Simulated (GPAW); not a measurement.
# SiC (Moissanite 3C) (F-43m) in GPAW: further runs

One crystal, SiC (Moissanite 3C), is run at these levels: r2SCAN, PBE; tasks: band structure, RPA correlation energy.

Everything below comes from runs of GPAW 26.7.0. Logs are shortened: lines on timing, memory, paths and dates and some standing lists are left out, and cuts for length are marked. The log counts tension as positive stress, the text compression.

**What was measured.**

From “Insight into the structural, elastic and electronic properties of a new orthorhombic 6O-SiC polytype”, 2020, pmc:7200658, for a bulk crystal of SiC: band gap 2.4 eV (indirect).

The runs below are set against these values where they give the same quantity.

### 1 The structure

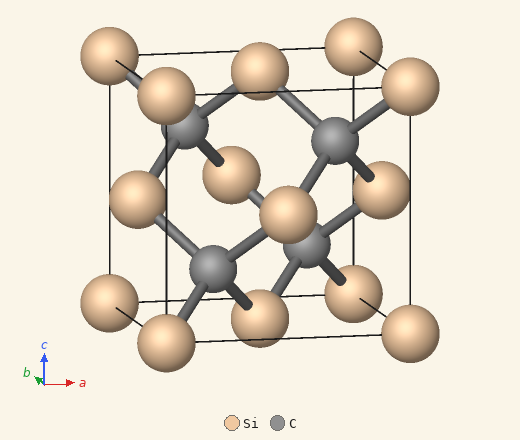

The structure, seen slightly off an axis (silicon light orange, carbon grey).

### 2 Band structure, r2SCAN

run.py reads:

```python
from ase.dft.bandgap import bandgap
from ase.io import read, write
from ase.units import Bohr, GPa
from gpaw import GPAW, PW
from gpaw.elf import elf_from_dft_calculation

atoms = read('SiC.xyz')

calc = GPAW(mode=PW(800),
            xc='MGGA_X_R2SCAN+MGGA_C_R2SCAN',
            kpts={'size': (10, 10, 10), 'gamma': True},
            occupations={'name': 'fermi-dirac', 'width': 0.05},
            nbands=11,
            convergence={'density': 1e-05, 'energy': 1e-05},
            maxiter=150,
            txt='gpaw.txt')
atoms.calc = calc
energy = atoms.get_potential_energy()
forces = atoms.get_forces()
stress = atoms.get_stress()
calc.write('gs.gpw')
write('result.traj', atoms)
print(f'Energy: {energy:.6f} eV')
print('Forces (eV/A):')
print(forces.round(4))
print('Stress (GPa):', (stress / GPa).round(3))
print('Fermi level:', round(calc.get_fermi_level(), 4), 'eV')
print(f'Gap: {bandgap(calc)[0]:.4f} eV, direct: {bandgap(calc, direct=True)[0]:.4f} eV')

# fields on the real-space grid
write('density.cube', atoms, data=calc.get_pseudo_density() * Bohr**3)
write('potential.cube', atoms, data=calc.get_electrostatic_potential())
write('elf.cube', atoms, data=elf_from_dft_calculation(calc).data)

path = atoms.cell.bandpath('GXWKGLUWLK,UX', npoints=60, eps=1e-4)
bs_calc = calc.fixed_density(kpts=path, symmetry='off', nbands=19,
                             convergence={'bands': 'CBM+6.0', 'eigenstates': 1e-6}, txt='bands.txt')
bs = bs_calc.band_structure()
bs.write('bs.json')
print(f'Gap on the path: {bandgap(bs_calc)[0]:.4f} eV')
```

SiC.xyz reads:

```xyz
2
Lattice="0.0000000000 2.1790000000 2.1790000000 2.1790000000 0.0000000000 2.1790000000 2.1790000000 2.1790000000 0.0000000000" Properties=species:S:1:pos:R:3 pbc="T T T"
Si     0.0000000000      0.0000000000      0.0000000000
C      3.2685000000      3.2685000000      3.2685000000
```

Potentials or basis: GPAW PAW data sets (gpaw-data 1.2.1), pw.

Launch:

```
OMP_NUM_THREADS=1 python run.py
```

gpaw.txt:

```text
__  _  _
 | _ |_)|_||  |
 |__||  | ||/\| - 26.7.0

Input parameters:
  mode=PW(ecut=800.0),
  convergence={'density': 1e-05, 'energy': 1e-05},
  kpts=MonkhorstPack(size=(10, 10, 10), gamma=True),
  maxiter=150,
  nbands=11,
  occupations=Occupations(name='fermi-dirac', width=0.05),
  xc=XC(name='MGGA_X_R2SCAN+MGGA_C_R2SCAN')

Diagonalizing LCAO Hamiltonian
Converting LCAO to pw mode

                 C

       Si

Atoms  # Å, Bohr magnetons
|   | symbol |        x |        y |        z |    initial magnetic moments |
|---|--------|----------|----------|----------|-----------------------------|
| 0 |     Si | 0.000000 | 0.000000 | 0.000000 | ( 0.0000,  0.0000,  0.0000) |
| 1 |      C | 3.268500 | 3.268500 | 3.268500 | ( 0.0000,  0.0000,  0.0000) |

Unit cell  # Å
| periodic |        x |        y |        z |  lengths |    angles |
|----------|----------|----------|----------|----------|-----------|
|      yes | 0.000000 | 2.179000 | 2.179000 | 3.081571 | 60.000000 |
|      yes | 2.179000 | 0.000000 | 2.179000 | 3.081571 | 60.000000 |
|      yes | 2.179000 | 2.179000 | 0.000000 | 3.081571 | 60.000000 |

Number of symmetries: 24
Symmetry operations  # r_c * U_cc + t_c -> r_c
|    | kind |            matrix            |
|----|------|------------------------------|
|  0 |  E   |  1, 0, 0,  0, 1, 0,  0, 0, 1 |
|  1 |  σ   |  1, 0, 0,  0, 0, 1,  0, 1, 0 |
|  2 |  σ   |  1, 0,-1,  0, 1,-1,  0, 0,-1 |
|  3 |  C3  |  1, 0,-1,  0, 0,-1,  0, 1,-1 |
|  4 |  C3  |  1,-1, 0,  0,-1, 1,  0,-1, 0 |
|  5 |  σ   |  1,-1, 0,  0,-1, 0,  0,-1, 1 |
|  6 |  σ   |  0, 1, 0,  1, 0, 0,  0, 0, 1 |
|  7 |  C3  |  0, 1, 0,  0, 0, 1,  1, 0, 0 |
|  8 |  C2  |  0, 1,-1,  1, 0,-1,  0, 0,-1 |
|  9 |  S4  |  0, 1,-1,  0, 0,-1,  1, 0,-1 |
| 10 |  C3  |  0, 0, 1,  1, 0, 0,  0, 1, 0 |
| 11 |  σ   |  0, 0, 1,  0, 1, 0,  1, 0, 0 |
| 12 |  S4  |  0, 0,-1,  1, 0,-1,  0, 1,-1 |
| 13 |  C3  |  0, 0,-1,  0, 1,-1,  1, 0,-1 |
| 14 |  S4  |  0,-1, 1,  1,-1, 0,  0,-1, 0 |
| 15 |  C2  |  0,-1, 1,  0,-1, 0,  1,-1, 0 |
| 16 |  C3  |  0,-1, 0,  1,-1, 0,  0,-1, 1 |
| 17 |  S4  |  0,-1, 0,  0,-1, 1,  1,-1, 0 |
| 18 |  S4  | -1, 1, 0, -1, 0, 1, -1, 0, 0 |
| 19 |  C3  | -1, 1, 0, -1, 0, 0, -1, 0, 1 |
| 20 |  C3  | -1, 0, 1, -1, 1, 0, -1, 0, 0 |
| 21 |  S4  | -1, 0, 1, -1, 0, 0, -1, 1, 0 |
| 22 |  σ   | -1, 0, 0, -1, 1, 0, -1, 0, 1 |
| 23 |  C2  | -1, 0, 0, -1, 0, 1, -1, 1, 0 |

BZ-sampling:
  Number of BZ points: 1000
  Number of IBZ points: 47

  Monkhorst-Pack size: [10, 10, 10]
  Monkhorst-Pack shift: [0.05, 0.05, 0.05]

K-points  # in reciprocal-cell coordinates
|     |                                coordinates |     weight |
|-----|--------------------------------------------|------------|
|   0 | (  0.00000000,   0.00000000,   0.00000000) | 0.00100000 |
|   1 | (  0.10000000,   0.10000000,   0.00000000) | 0.00600000 |
|   2 | (  0.10000000,   0.10000000,   0.10000000) | 0.00800000 |
|   3 | (  0.20000000,   0.10000000,   0.10000000) | 0.01200000 |
|   4 | (  0.20000000,   0.20000000,   0.00000000) | 0.00600000 |
|   5 | (  0.20000000,   0.20000000,   0.10000000) | 0.02400000 |
|   6 | (  0.20000000,   0.20000000,   0.20000000) | 0.00800000 |
|   7 | (  0.30000000,   0.20000000,   0.10000000) | 0.02400000 |
|   8 | (  0.30000000,   0.20000000,   0.20000000) | 0.02400000 |
|   9 | (  0.30000000,   0.30000000,   0.00000000) | 0.00600000 |
| ... |                                            |            |
|  46 | (  0.50000000,   0.50000000,   0.50000000) | 0.00400000 |

Plane wave coefficients: 1090
Cutoff: 800.0 eV

Spin-components: 1 (collinear spins)
Bands:           11
Projectors:      10
Spin-degeneracy: 2
Datatype:        complex128

Parallelization:
  kpt:    1
  domain: 1
  band:   1

Density:
  Valence electrons: 8.0
  Components: 1
  Grid points: [21 21 21]
  Charge: 0.0  # |e|

Potential:
  Grid points: [21 21 21]

species:
  Si:
    name:    Silicon
    Z:       14.0
    valence: 4
    core:    10
    charge:  0.0  # [|e|]
    compensation charges:
      type: gauss
      rc: 0.33  # [Å]
      lmax: 2
    cutoffs:
      filter: 1.86  # [Å]
      core: 2.06  # [Å]
    projectors
    | kind |    occ | energy [eV] | rcut [Å] |
    |------|--------|-------------|----------|
    |   3s |  2.000 |     -10.812 |    1.058 |
    |   3p |  2.000 |      -4.081 |    1.058 |
    |    s |        |      16.399 |    1.058 |
    |    p |        |      23.130 |    1.058 |
    |    d |        |       0.000 |    1.058 |

    Using partial waves for Si as LCAO basis

  C:
    name:    Carbon
    Z:       6.0
    valence: 4
    core:    2
    charge:  0.0  # [|e|]
    compensation charges:
      type: gauss
      rc: 0.20  # [Å]
      lmax: 2
    cutoffs:
      filter: 1.14  # [Å]
      core: 1.14  # [Å]
    projectors
    | kind |    occ | energy [eV] | rcut [Å] |
    |------|--------|-------------|----------|
    |   2s |  2.000 |     -13.751 |    0.635 |
    |   2p |  2.000 |      -5.284 |    0.635 |
    |    s |        |      13.461 |    0.635 |
    |    p |        |      21.927 |    0.635 |
    |    d |        |       0.000 |    0.635 |

    Using partial waves for C as LCAO basis

Reference energy: -8913.972366  # eV

eigensolver:
  PPCG
  Converge bands: occupied
  niter=2

density mixing:
  MSR1-Mixer
  Pratt-step length: 0.05
  Maximum mixing coefficient: 0.75
  Old densities: 10
  SVD Regularization: 0.005
  Good broyden scale: 1.0
  Trust region scale: 1.0
  Backstep threshold: 4.0
  History deletion threshold: 6.0
  Fourier metric: weight=20.0, sigma=0.015

occupation numbers:
  Fermi-Dirac:
    width: 0.0500  # eV

poisson solver:
  ecut: 6400.0  # eV

xc functional:
  name: MGGA_X_R2SCAN+MGGA_C_R2SCAN with 2 nearest neighbor stencil

convergence criteria:
- Maximum integral of absolute [dens]ity change: 1e-05 electrons / valence electron
- Maximum [total energy] change in last 3 cyles: 1e-05 eV / valence electron
- Maximum integral of absolute [eigenst]ate change: 4e-08 eV^2 / valence electron
maximum number of iterations: 150

SCF iterations
|iter     | |      energy | eigst |  dens |
|---------|-|-------------|-------|-------|
|iter:   1| |  -21.730689 | -0.06 |       |
|iter:   2| |  -20.080852 | -1.41 | -0.58 |
|iter:   3| |  -19.105332 | -0.81 | -0.62 |
|iter:   4| |  -19.130850 | -2.59 | -1.36 |
|iter:   5| |  -19.136313 | -3.05 | -1.66 |
|iter:   6| |  -19.136422 | -5.09 | -2.57 |
|iter:   7| |  -19.136446 | -5.61 | -3.11 |
|iter:   8| |  -19.136447c| -6.91 | -3.93 |
|iter:   9| |  -19.136447c| -8.22c| -4.59 |
|iter:  10| |  -19.136447c| -8.96c| -5.52c|

Converged in 10 steps
Energy contributions relative to reference atoms: (reference = -8913.972366)

Energy contributions:
  Kinetic:          12.207040
  Coulomb:          -9.702983
  Zero:             -0.026723
  External:          0.000000
  Xc:              -21.613781
  Entropy:          -0.000000
  Spinorbit:         0.000000
  ----------------------------
  Free energy:     -19.136447
  Extrapolated:    -19.136447

dipole moment: (-8.073302, -8.073302, -8.073302)  # |e|*Ang

Fermi level: 9.014
Eigenvalues  # (at kpt = [0.000, 0.000, 0.000])
| band index |      eig [eV] | occ [0-2] |
|------------|---------------|-----------|
|          0 |        -8.058 |     2.000 |
|          1 |         8.122 |     2.000 |
|          2 |         8.122 |     2.000 |
|          3 |         8.122 |     2.000 |
|          4 |        15.019 |     0.000 |
|          5 |        15.988 |     0.000 |
|          6 |        15.988 |     0.000 |
|          7 |        15.988 |     0.000 |
|          8 |        23.306 |     0.000 |
|          9 |        23.306 |     0.000 |
|         10 |        25.899 |     0.000 |

Gap: 1.745 eV
Transition (v -> c):
  (s=0, k=0, n=3, [0.00, 0.00, 0.00]) -> (s=0, k=41, n=4, [0.50, 0.50, 0.00])
Direct/indirect transitions are different
Direct gap: 5.080 eV
Transition at: (s=0, k=41, n=3, [0.50, 0.50, 0.00])

Forces  # eV/Ang
|        x |        y |        z |
|----------|----------|----------|
|  0.00000 | -0.00000 | -0.00000 |  # Si   0
| -0.00000 |  0.00000 | -0.00000 |  # C    1

Stress tensor  # eV/Ang^3
|         x |         y |         z |
|-----------|-----------|-----------|
| -0.005992 | -0.000000 |  0.000000 |
| -0.000000 | -0.005992 |  0.000000 |
|  0.000000 |  0.000000 | -0.005992 |

# Writing to gs.gpw (mode='')
```

Run time: 79 s. Hardware: 1 thread of Arm Neoverse V1, shared host; peak memory 0.24 GiB.

What came out:

- Free energy: -19.1364 eV
- Pressure: 1.0 GPa
- Band gap on the k mesh: 1.74 eV, indirect (least direct gap 5.08 eV)
- Band gap along the path: 1.74 eV, indirect (least direct gap 5.08 eV)

Levels at the corners of the path, in eV from the valence-band top:
| point | band 1 | band 2 | band 3 | band 4 | band 5 | band 6 |
| --- | --- | --- | --- | --- | --- | --- |
| Γ | -16.18 | 0.00 | 0.00 | 0.00 | 6.90 | 7.87 |
| X | -11.10 | -8.05 | -3.34 | -3.34 | 1.74 | 4.82 |
| W | -10.88 | -7.23 | -5.18 | -4.81 | 5.74 | 10.17 |
| K | -11.10 | -7.50 | -5.72 | -2.72 | 3.56 | 8.42 |
| Γ | -16.18 | 0.00 | 0.00 | 0.00 | 6.90 | 7.87 |
| L | -12.56 | -8.82 | -1.11 | -1.11 | 6.01 | 7.76 |
| U | -11.10 | -7.50 | -5.72 | -2.72 | 3.56 | 8.42 |
| W | -10.88 | -7.23 | -5.18 | -4.81 | 5.74 | 10.17 |
| L | -12.56 | -8.82 | -1.11 | -1.11 | 6.01 | 7.76 |
| K | -11.10 | -7.50 | -5.72 | -2.72 | 3.56 | 8.42 |
| U | -11.10 | -7.50 | -5.72 | -2.72 | 3.56 | 8.42 |
| X | -11.10 | -8.05 | -3.34 | -3.34 | 1.74 | 4.82 |

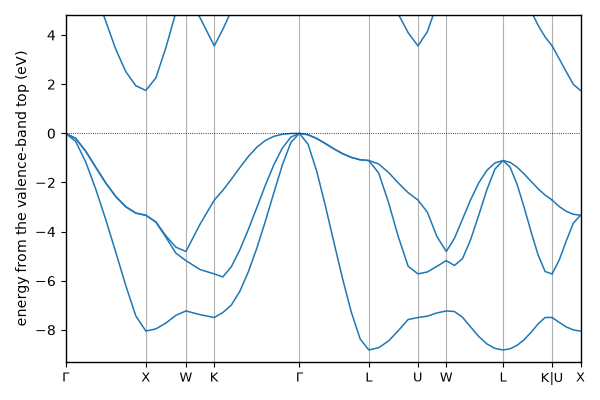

Bands along the path. Deeper bands lie below the picture.

The maps below are laid out on the conventional cell.

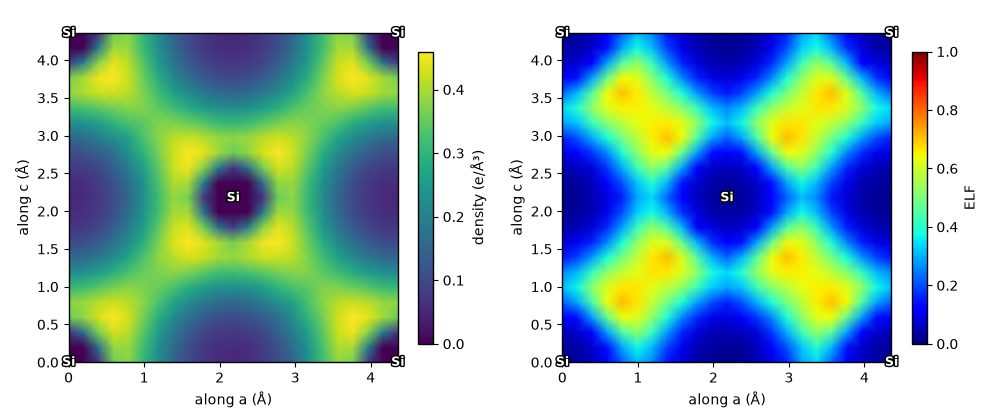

Density (left) and ELF (right) in the ac plane at y = 0.000 (fractional), which holds Si. Only atoms in the plane are labelled. Both are smooth PAW fields of the valence electrons: close to the nuclei they are not physical.

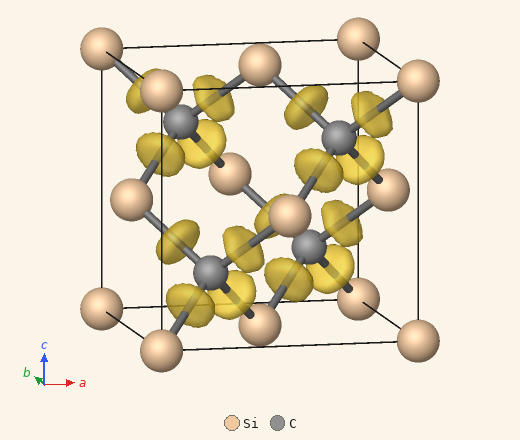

Surface of ELF = 0.84, just under the lower of the main maxima, in one cell; it is cut at the cell's faces.

Maxima of ELF: 0.90 on the C–Si line, 0.9 Å from C.

Caveat: the PAW data sets were made with another functional, which shifts forces and pressure a little.

(Continued in part 2 of 3.)
